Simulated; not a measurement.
Sn3O2: single-point calculation

System: Sn3O2 (slab, 10 atoms in the cell).
Method: DFT PBE, scalar-relativistic, plane waves, PAW, no spin polarisation.

The structure derives from an entry of the Crystallography Open Database. It belongs to a series of runs on one base structure; here: (0 0 1) slab cut from the bulk. Figures and captions count atoms from 1; the log counts them from 0 in places.

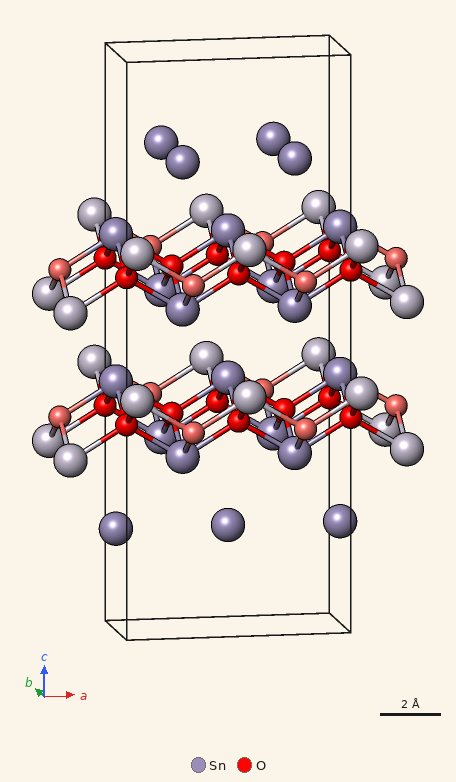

Figure 1. The structure (ball-and-stick view of the 2 × 1 repeat of the cell, with the vacuum cut short, seen slightly off an axis; neighbours outside the cell are drawn fainter). An atom can appear more than once, as a periodic image.

Input
```yaml
crystal:
  lattice:
    - [3.8681707517, 0.0, 0.0]
    - [0.0, 3.8681707517, 0.0]
    - [0.0, 0.0, 27.8836913978]
  atoms:
    - { symbol: Sn, position: [0.0, 0.5, 0.26897443] }
    - { symbol: Sn, position: [0.5, 0.0, 0.3675674601] }
    - { symbol: O, position: [0.0, 0.0, 0.4091354725] }
    - { symbol: O, position: [0.5, 0.5, 0.4091354725] }
    - { symbol: Sn, position: [0.0, 0.5, 0.4507034849] }
    - { symbol: Sn, position: [0.5, 0.0, 0.5492965151] }
    - { symbol: O, position: [0.0, 0.0, 0.5908645275] }
    - { symbol: O, position: [0.5, 0.5, 0.5908645275] }
    - { symbol: Sn, position: [0.0, 0.5, 0.6324325399] }
    - { symbol: Sn, position: [0.5, 0.0, 0.73102557] }
basis:
  ecutwfc: 420
kpoints:
  mp_grid: { grid: [9, 9, 1] }
hamiltonian:
  xc: pbe
scf:
  occupations: { method: gaussian, width: 0.05 }
output:
  forces: true
  stress: true
  eigenvalues: true
  write_density: true
  write_potential: true
  elf: true
  volumetric_format: npy
efield:
  axis: 3
  dipole_correction: true
  ramp_width: 0.04
```

Machine: 1 thread of Intel Xeon @ 2.50GHz (Skylake/Cascade Lake), 16 GiB of memory available, shared host.

Launched with:
```bash
dft run input.yaml --threads 1 --pin off --max-ram 2560MiB --backend cpu --events-out ev --progress --plain --runs-dir out
```

Log
```
Engine: dft, x86_64-unknown-linux-gnu
Pseudopotentials: kind: paw
Pseudopotential: Sn, paw, valence charge 14, recommended cutoff 420 eV (normal), Sn.paw
Pseudopotential: O, paw, valence charge 6, recommended cutoff 420 eV (normal), O.paw
Functional definition: PBE
  parameter kappa = 0.804
  parameter beta = 0.06672455060314922
  exchange = pbe_x(kappa = kappa, mu = beta*pi^2/3)
  correlation = pbe_c(beta = beta)
Crystal: 10 atoms, lattice volume = 417.217 Å³
Basis set: ecut = 420 eV, 8213 PW (Γ), exchange–correlation on 54×54×384 points (8 copies of the dense FFT grid, shifted against one another)
Bands: 65, of which v1, the nominal top of the filled ones, is band 54 counted from 1 (53 counted from 0)
Symmetry: 8 space group operations
k-points: 15 of 81
Non-local potential: Sn, projectors of the file, l = 0: 2, l = 1: 2, l = 2: 2, l = 3: 2
Non-local potential: O, projectors of the file, l = 0: 2, l = 1: 2, l = 2: 1
PAW form: soft (Blöchl's): semilocal exchange-correlation on the pseudo side does not see the compensation charge
PAW one-centre angular grid: Sn, 590 points (default); XC on 64 Gauss nodes
PAW one-centre angular grid: O, 110 points (default); XC on 64 Gauss nodes
Initial density: superposition of atomic densities (neutral atoms: chi_scale 0, normalization atom), corrected by the library's trained network
Initial wavefunctions: pseudopotential atomic-orbital guess
Functional: x = pbe(κ = 0.804, μ = 0.2195149727645171), c = pbe(β = 0.06672455060314922)
SCF iter   1: F=—  HF=-38412.220475 eV  |F-HF|=—  |Δ(HF+E_count)|=         —  Δρ=1.71e-3  dr2=1.42e-1  ethr=1.77e-3  p=0.000 e·Å  D=1.54e-13 V/Å  ΔV_dip=-0.00 eV  dr2_dipole=1.27e-6  V_vac-E_F(+/−)=4.01/4.01 eV  ⟨swp⟩=7.0  Hψ=3900  notcnv=0  defer=2
efield: sawtooth ramp at fractional position 0.9800 (placed from the atoms, in the widest stretch of the axis that holds none; the zero of the levels goes with the place), width 0.0400; the density the first Hamiltonian is built on has a dipole p = 0.000 e·Å; the dipole correction subtracts the counter field D = 1.54e-13 V/Å, which shifts the + side's vacuum level by -0.00 eV against the − side's; the planar-averaged density in the ramp window peaks in size at 6.8e-5 e/Å³
preconditioner: auto → LDOS  [metal: Δε(μ)=0.023 eV  Ē_g=17.683 eV  σ=0.050 eV  W_gap=0.25  n_scr=70 (ndim 8)  ℏωp=18.9 eV  f_vac=0.415  D(μ)=13.50/eV (n_scr^D=108)  β→1.0]
SCF iter   2: F=—  HF=-38412.214073 eV  |F-HF|=—  |Δ(HF+E_count)|=   6.40e-3  Δρ=1.77e-3  dr2=4.06e-2  ethr=1.32e-4  p=0.000 e·Å  D=4.08e-6 V/Å  ΔV_dip=-0.00 eV  dr2_dipole=6.44e-7  V_vac-E_F(+/−)=4.10/4.10 eV  ⟨swp⟩=3.3  Hψ=1695  notcnv=0  defer=61
SCF iter   3: F=—  HF=-38412.211427 eV  |F-HF|=—  |Δ(HF+E_count)|=   2.65e-3  Δρ=7.22e-4  dr2=2.62e-2  ethr=3.76e-5  p=0.000 e·Å  D=2.67e-6 V/Å  ΔV_dip=-0.00 eV  dr2_dipole=2.67e-7  V_vac-E_F(+/−)=4.08/4.08 eV  ⟨swp⟩=2.1  Hψ=1798  notcnv=0  defer=61
SCF iter   4: F=—  HF=-38412.208935 eV  |F-HF|=—  |Δ(HF+E_count)|=   2.49e-3  Δρ=3.52e-4  dr2=4.55e-3  ethr=2.42e-5  p=0.000 e·Å  D=1.52e-6 V/Å  ΔV_dip=-0.00 eV  dr2_dipole=1.28e-9  V_vac-E_F(+/−)=4.06/4.06 eV  ⟨swp⟩=2.3  Hψ=1512  notcnv=0  defer=61
SCF iter   5: F=—  HF=-38412.208507 eV  |F-HF|=—  |Δ(HF+E_count)|=   4.28e-4  Δρ=1.93e-4  dr2=8.20e-4  ethr=4.21e-6  p=0.000 e·Å  D=6.16e-7 V/Å  ΔV_dip=-0.00 eV  dr2_dipole=3.67e-8  V_vac-E_F(+/−)=4.04/4.04 eV  ⟨swp⟩=1.8  Hψ=962  notcnv=0  defer=61
SCF iter   6: F=—  HF=-38412.208511 eV  |F-HF|=—  |Δ(HF+E_count)|=   4.11e-6  Δρ=1.06e-4  dr2=1.97e-4  ethr=7.59e-7  p=0.000 e·Å  D=2.64e-7 V/Å  ΔV_dip=-0.00 eV  dr2_dipole=1.40e-10  V_vac-E_F(+/−)=4.02/4.02 eV  ⟨swp⟩=2.1  Hψ=1136  notcnv=0  defer=61
SCF iter   7: F=—  HF=-38412.208517 eV  |F-HF|=—  |Δ(HF+E_count)|=   6.04e-6  Δρ=4.99e-5  dr2=3.10e-5  ethr=1.82e-7  p=-0.000 e·Å  D=-5.23e-8 V/Å  ΔV_dip=0.00 eV  dr2_dipole=9.06e-10  V_vac-E_F(+/−)=4.01/4.01 eV  ⟨swp⟩=2.5  Hψ=1364  notcnv=0  defer=61
SCF iter   8: F=—  HF=-38412.208465 eV  |F-HF|=—  |Δ(HF+E_count)|=   5.23e-5  Δρ=2.37e-5  dr2=6.86e-6  ethr=2.87e-8  p=-0.000 e·Å  D=-1.48e-7 V/Å  ΔV_dip=0.00 eV  dr2_dipole=5.37e-10  V_vac-E_F(+/−)=4.02/4.02 eV  ⟨swp⟩=2.0  Hψ=1591  notcnv=0  defer=61
SCF iter   9: F=—  HF=-38412.208464 eV  |F-HF|=—  |Δ(HF+E_count)|=   7.31e-7  Δρ=9.99e-6  dr2=6.05e-7  ethr=6.35e-9  p=-0.000 e·Å  D=-1.08e-7 V/Å  ΔV_dip=0.00 eV  dr2_dipole=2.07e-10  V_vac-E_F(+/−)=4.02/4.02 eV  ⟨swp⟩=2.0  Hψ=1543  notcnv=0  defer=61
SCF iter  10: F=-38412.208464 eV  HF=-38412.208464 eV  |F-HF|=2.07e-8  |Δ(HF+E_count)|=   2.57e-7  Δρ=3.48e-6  dr2=7.86e-8  ethr=9.26e-11  p=-0.000 e·Å  D=-5.41e-8 V/Å  ΔV_dip=0.00 eV  dr2_dipole=2.02e-11  V_vac-E_F(+/−)=4.02/4.02 eV  ⟨swp⟩=17.1  Hψ=8464  notcnv=0
SCF 1 converged in 10 iterations: F = -38412.208464 eV  dr2 = 7.86e-8
  greatest PAW one-centre occupation: 0.993 electrons in one spin orbital (limit 2), on the Sn atom at site 5 (counted from 0), in its partial waves of l = 2
```

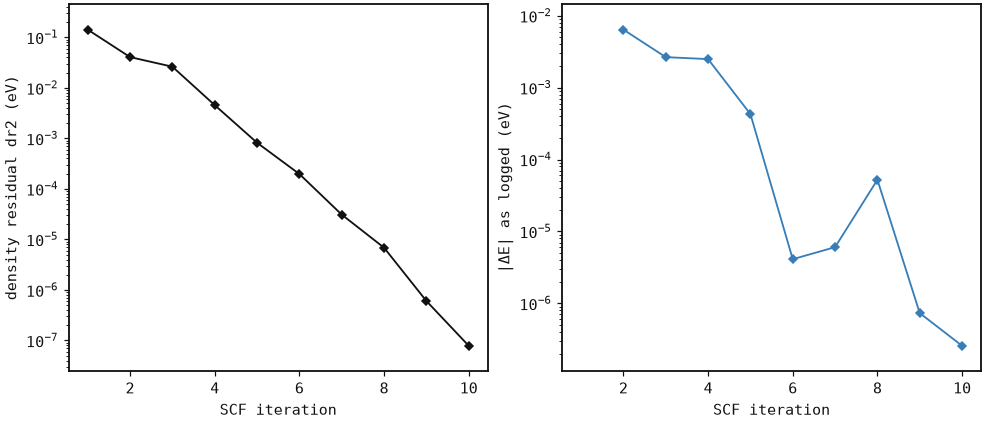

Figure 2. Convergence of the self-consistent field: density residual dr2 and size of the energy change against the SCF iteration. The residual falls at every step.

```
WARN: The output density's exchange-correlation potential varies sharply where the density is thin. Do not read a vacuum level from v_tot or v_xc, or from such a field of the output density. On a cell that repeats whose density bears no net charge and no dipole along the vacuum's axis use v_es (v_loc + v_h of the components); under efield.dipole_correction with no amplitude use v_es + v_field, which holds any external_charges[].barrier, or the levels of the report's work_function block, which leave it out; under a non-zero efield.amplitude the vacuum is tilted and has no level; on a cell that repeats and bears such a dipole with no correction it is tilted too, and efield.dipole_correction with no amplitude gives each side of its ramp a level where efield: is served; in a cell that repeats whose density bears a net charge (total_charge, or a fill off its count) it is curved and has none; of a slab under crystal.periodic whose density bears no net charge use v_es, which has a level on each side, short of where the two are joined; of another it falls or rises all the way out and has none; of a slab beside external_charges read slab_vacuum_level instead, which it has where they leave it neutral. The grid or the basis barely resolves most such structure, and the values can differ between equally converged runs; as a rule a tighter scf.convergence.dr2_threshold does not remove it. Where the density itself ripples (under the LDA too) a higher basis.ecutwfc lessens it. The files hold the spikes' plane waves up to the density's cutoff. Files: v_tot_of_output_density and the like, and their columns of v_z.tsv (output.write_potential); v_xc_of_output_density and the like, and their columns of v_comp_z.tsv (output.write_potential_components). Measured: with its Gaussian average of σ = 0.25 Å subtracted twice, the exchange-correlation potential is over 0.1 eV at 148 of the grid points where the equally averaged density (valence and model cores) is under 1e-3 e/Å³, and 0.273 eV at the most among them, at an averaged density of 8.1e-8 e/Å³. See output.write_potential in the manual, Limitations
SCF converged after 10 iterations
Free energy (F): -38412.208464 eV
Harris-Foulkes:  -38412.208464 eV  (|F-HF|=2.07e-8)
Internal energy: -38412.193403 eV  (E = F + TS)
E sigma→0 (E₀):  -38412.200934 eV
Entropy (-TS):   -0.015061 eV (-1.506 meV/atom)
Fermi energy:    2.707428 eV
Dipole field:    D = 0.000004 V/Å  (p = 0.000010 e·Å, saw-weighted, corrected)
Work function:   Φ+ = 4.0173 eV   Φ− = 4.0174 eV
Levels:          The Fermi level and band energies are counted from a zero that moves with the ramp; work functions are not
--- Per-component energies (eV) ---
  E_band       = -1346.682970
  E_kinetic    = 1806.847700
  E_local      = -89517.443759  (includes V_loc(G=0)·N_el)
  E_nonlocal   = -2.248940
  E_hartree    = 44788.297884
  E_xc         = -2584.314463
  E_vxc        = -943.597827  (∫ρ·V_xc dr)
  E_paw        = -25445.624198  (= ΣΔE_a)
  E_vpaw       = -2266.845501  (= ΣTr[D̂ρ^β])
  E_aug_tail   = 0.009510  (compensation charges beyond the density's cutoff)
  E_efield     = 0.000000  (sawtooth field / dipole correction)
  E_vefield    = 0.000000  (∫n·V_field dr)
  E_ewald      = 32542.282863
  E_smearing   = -0.015061  (= −TS)
  E_closure    = 0.000000  (closes the sum)
  Σ components = -38412.208464   (vs F -38412.208464, Δ=0.00e0)
--- Forces (eV/Å), atoms counted from 1 ---
  atom   1  Sn     0.00000000     0.00000000     0.32455865
  atom   2  Sn    -0.00000000    -0.00000000    -0.68720029
  atom   3  O     -0.00000000     0.00000000     0.18371516
  atom   4  O      0.00000000    -0.00000000     0.18371516
  atom   5  Sn     0.00000000     0.00000000     0.00770332
  atom   6  Sn    -0.00000000     0.00000000    -0.00770355
  atom   7  O     -0.00000000    -0.00000000    -0.18371460
  atom   8  O      0.00000000     0.00000000    -0.18371460
  atom   9  Sn     0.00000000     0.00000000     0.68719876
  atom  10  Sn    -0.00000000    -0.00000000    -0.32455825
  max |Σ_I F_I| component: 2.49e-7 eV/Å
--- Stress (GPa, compression-positive) ---
       -2.256156       0.000000      -0.000000
        0.000000      -2.256156       0.000000
       -0.000000       0.000000      -0.380338
  P = ⅓ Tr σ = -1.6309 GPa (-16.309 kbar)
--- Band table (eV; the first three rows and the last of 15) ---
  k-point 0: bands = ["-19.4389", "-19.4343", "-19.0848", "-19.0802", "-19.0720", "-19.0720", "-19.0636", "-19.0636", "-19.0423", "-19.0384", "-19.0330", "-19.0303", "-19.0137", "-19.0126", "-19.0077", "-19.0034", "-19.0029", "-18.9952", "-18.9952", "-18.9951", "-18.9838", "-18.9838", "-18.9691", "-18.9691", "-18.9680", "-18.9680", "-18.9185", "-18.9185", "-18.8849", "-18.8849", "-17.3790", "-17.3679", "-15.0103", "-15.0102", "-6.1010", "-5.6837", "-4.8584", "-4.4967", "-3.4870", "-3.4870", "-3.4480", "-3.4480", "-2.9304", "-1.7440", "-0.8760", "-0.8513", "-0.5843", "-0.5843", "-0.5773", "-0.5773", "0.6745", "1.5830", "2.7652", "2.8426", "4.0830", "5.2565", "5.2565", "5.3198", "5.3198", "5.3564", "5.4698", "6.1872", "6.1872", "6.2842", "6.4928"]
  k-point 1: bands = ["-19.4330", "-19.4290", "-19.0844", "-19.0800", "-19.0712", "-19.0701", "-19.0654", "-19.0630", "-19.0440", "-19.0427", "-19.0379", "-19.0308", "-19.0283", "-19.0217", "-19.0121", "-19.0114", "-19.0073", "-19.0041", "-18.9925", "-18.9890", "-18.9830", "-18.9801", "-18.9710", "-18.9702", "-18.9691", "-18.9686", "-18.9154", "-18.9154", "-18.8859", "-18.8859", "-17.2883", "-17.2772", "-15.0661", "-15.0658", "-6.0378", "-5.6318", "-4.7807", "-4.4854", "-3.5083", "-3.4438", "-3.4111", "-3.3739", "-2.9664", "-2.1315", "-1.0253", "-1.0046", "-0.6876", "-0.6815", "-0.6236", "-0.3627", "0.7139", "1.6733", "2.8641", "2.9059", "4.2846", "4.3106", "4.4600", "5.3271", "5.3591", "5.4164", "5.7545", "5.8482", "6.2868", "6.5396", "6.8632"]
  k-point 2: bands = ["-19.4162", "-19.4140", "-19.1348", "-19.1275", "-19.0696", "-19.0694", "-19.0648", "-19.0579", "-19.0525", "-19.0524", "-19.0493", "-19.0480", "-19.0199", "-19.0174", "-19.0091", "-19.0080", "-19.0057", "-19.0048", "-18.9880", "-18.9858", "-18.9827", "-18.9787", "-18.9742", "-18.9733", "-18.9695", "-18.9694", "-18.9075", "-18.9075", "-18.8884", "-18.8884", "-17.0416", "-17.0304", "-15.2343", "-15.2327", "-5.8563", "-5.4998", "-4.5677", "-4.4085", "-3.6278", "-3.2873", "-3.1897", "-3.1573", "-3.1312", "-2.9134", "-1.2992", "-1.2665", "-0.9771", "-0.9738", "-0.7157", "-0.0761", "0.7698", "1.6712", "2.6094", "2.6101", "3.5031", "3.5632", "4.5705", "5.1261", "5.6487", "5.6888", "5.9781", "6.2946", "6.3482", "6.3954", "6.5782"]
  k-point 14: bands = ["-19.3767", "-19.3684", "-19.3680", "-19.3597", "-19.0592", "-19.0589", "-19.0560", "-19.0546", "-19.0286", "-19.0284", "-19.0260", "-19.0252", "-18.9967", "-18.9957", "-18.9943", "-18.9929", "-18.9872", "-18.9868", "-18.9829", "-18.9825", "-18.9736", "-18.9725", "-18.9665", "-18.9657", "-18.9651", "-18.9645", "-18.9030", "-18.9030", "-18.8678", "-18.8678", "-15.9057", "-15.8937", "-15.8303", "-15.8190", "-6.2424", "-6.2069", "-6.1704", "-6.1275", "-2.9073", "-2.8422", "-2.6962", "-2.6452", "-2.5577", "-2.4809", "-0.1017", "-0.0892", "0.0485", "0.0487", "0.1154", "0.1698", "0.3072", "0.4972", "1.8550", "1.8951", "2.0106", "2.0200", "3.3724", "3.5969", "3.6397", "3.9728", "5.1829", "5.2469", "6.1128", "6.1156", "6.7911"]
```

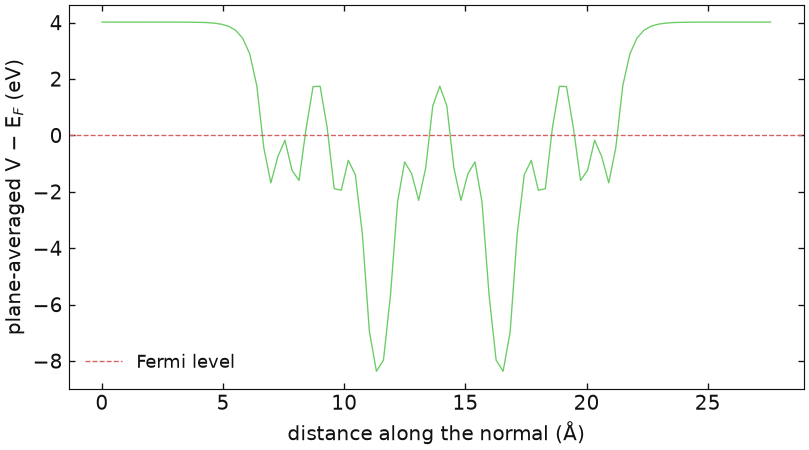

Figure 3. Plane average of the electrostatic potential energy of an electron across the cell, from the Fermi level. The vacuum level lies 4.02 eV above the Fermi level.

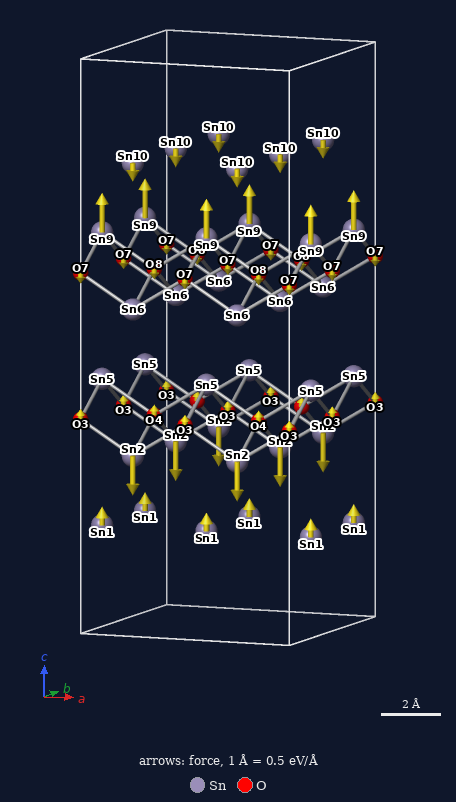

Figure 4. Forces on the atoms as yellow arrows (ball-and-stick view of the 2 × 2 repeat of the cell, with the vacuum cut short, seen slightly off an axis; atoms are numbered from 1 in the order of the input); the smallest are left out. The largest act on Sn2, Sn9 (0.69 eV/Å); Sn1, Sn10 (0.32 eV/Å). The geometry is not a stationary point of this energy.

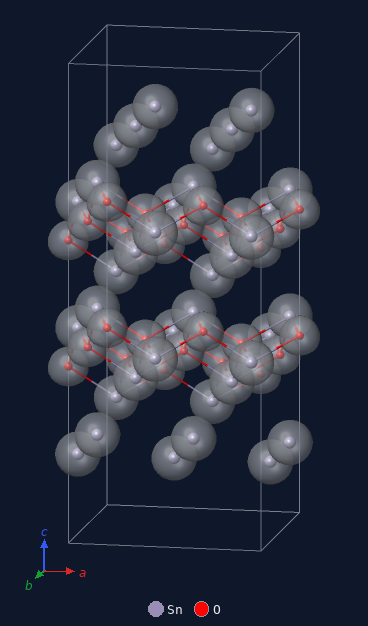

Figure 5. Isosurface of the valence pseudo-density at 0.8 e/Å³ (grey), seen at an oblique angle. Sticks mark near contacts. At this value the density breaks into separate islands; it holds about 70 % of the electrons treated as valence (semicore included). It is pinched off along the Sn–O (2.25 Å) contacts. On the grid the lowest density along these lines, outside the cores, is 0.44 e/Å³ (Sn–O, 2.25 Å). The plotted fields are those of the smooth pseudo-waves, so they aren't physical inside the PAW spheres.

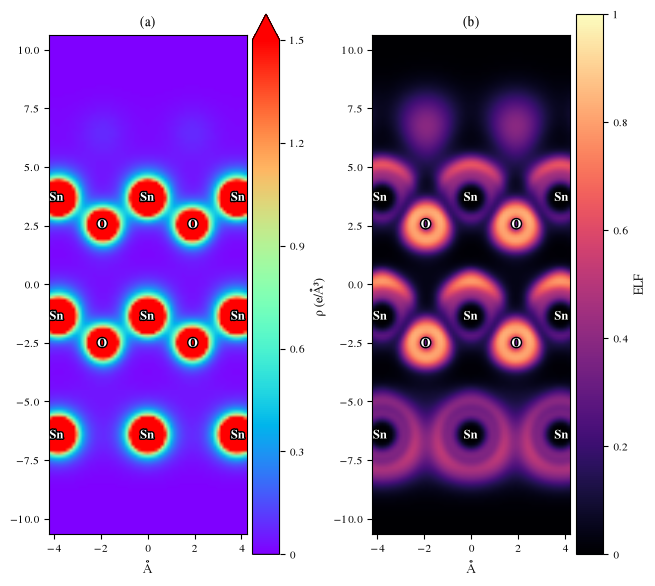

Figure 6. (a) valence pseudo-density; (b) electron localisation function on the (100) plane of the calculation cell, a cut from vacuum to vacuum. Atoms in the plane: Sn and O. Sn–O (2.25 Å): ρ is about 0.45 e/Å³ halfway; the ELF is about 0.20 at the midpoint; a polar contact without a shared pair, in a metal. The density dies away to nearly zero in the vacuum.

Key numbers

```tsv
quantity	value
outcome	converged
electrons treated	108
free energy	−38412.2085 eV
work function, top face	4.02 eV
work function, bottom face	4.02 eV
Fermi energy	2.707 eV
gap on the k-point mesh	none (metallic)
work function (upper face)	4.02 eV
largest force (length of the vector)	0.687 eV/Å
wall time	49 s
peak memory	0.73 GiB
```

Warnings of the run: the exchange-correlation potential is rough where the density is thin.
